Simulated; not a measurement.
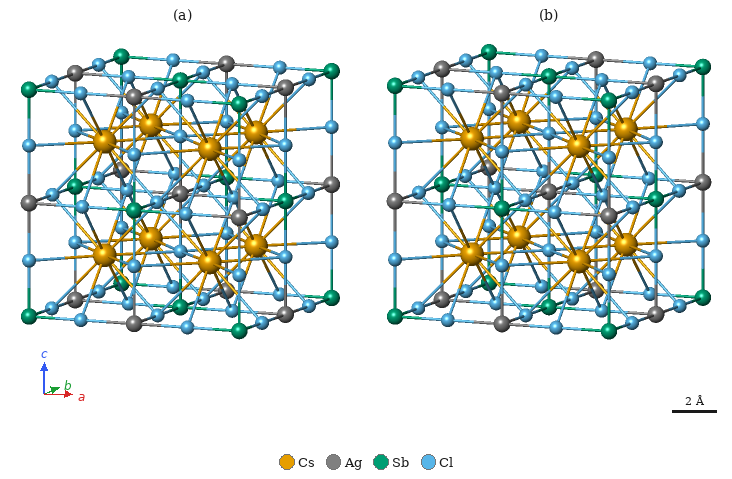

The structure of a crystal of Cs₂AgSbCl₆ (built on the database type) before (left) and after (right) a relaxation, at one scale.

The picture is a ball-and-stick view of the conventional cell (4 times the calculation's cell), seen slightly off an axis. Lengths and directions refer to the drawn axes.

Case: structure reported for this formula (Fm-3m, No. 225).

Theory: DFT PBE, scalar-relativistic, plane waves, PAW.

Input
```yaml
crystal:
  lattice:
    - [0.0, 5.332, 5.332]
    - [5.332, 0.0, 5.332]
    - [5.332, 5.332, 0.0]
  atoms:
    - { symbol: Cs, position: [0.25, 0.25, 0.25] }
    - { symbol: Cs, position: [0.75, 0.75, 0.75] }
    - { symbol: Ag, position: [0.5, 0.5, 0.5] }
    - { symbol: Sb, position: [0.0, 0.0, 0.0] }
    - { symbol: Cl, position: [0.75373, 0.24627, 0.24627] }
    - { symbol: Cl, position: [0.24627, 0.75373, 0.24627] }
    - { symbol: Cl, position: [0.24627, 0.75373, 0.75373] }
    - { symbol: Cl, position: [0.75373, 0.24627, 0.75373] }
    - { symbol: Cl, position: [0.24627, 0.24627, 0.75373] }
    - { symbol: Cl, position: [0.75373, 0.75373, 0.24627] }
basis:
  ecutwfc: 420
kpoints:
  mp_grid: { grid: [6, 6, 6] }
hamiltonian:
  xc: pbe
scf:
  occupations: { method: gaussian, width: 0.02 }
output:
  forces: true
  stress: true
  eigenvalues: true
  write_density: true
  write_potential: true
  elf: true
  volumetric_format: npy
relax:
  adjacent_minimum: "off"
  f_tol: 0.01
  max_steps: 80
  cell: { stress_tol: 0.05 }
```

Launched with:
```bash
dft run input.yaml --threads 1 --pin off --max-ram 2560MiB --backend cpu --events-out ev --progress --plain --runs-dir out
```

**What changed between the two?**

After 3 accepted moves (4 points after the start) the energy has fallen by 8.4 meV per atom. Largest force component: 0.24 eV/Å at the start, 0.00015 eV/Å at the end. The pressure goes from 1.69 to 0.01 GPa. The SCF was repeated once at an unchanged geometry on a basis and grid sized afresh for the cell, which shifted the energy by 0.1 meV per atom at most. The largest moves relative to the cell, 0.006 Å, are those of Cl5, Cl6, Cl7, Cl8, Cl9 and Cl10. Cl5 goes along +a. Cs and Sb and Ag stay in place. The volume changes by +5.3 %, with a = b = c 10.664 → 10.848 Å (+1.7 %). Near-neighbour distances that change, for instance: Cs1–Cl10 3.771 → 3.835 Å, Sb4–Cl10 2.626 → 2.677 Å, Ag3–Cl10 2.706 → 2.746 Å. The space group stays Fm-3m (No. 225).

Timing: the PBE cell relaxation behind this (10 atoms in its input) took 97 s (wall time) on one thread of virtual AMD Turin (Zen 5), with a peak memory of 0.74 GiB. The host was shared, so the time is rough. The program was a development build.
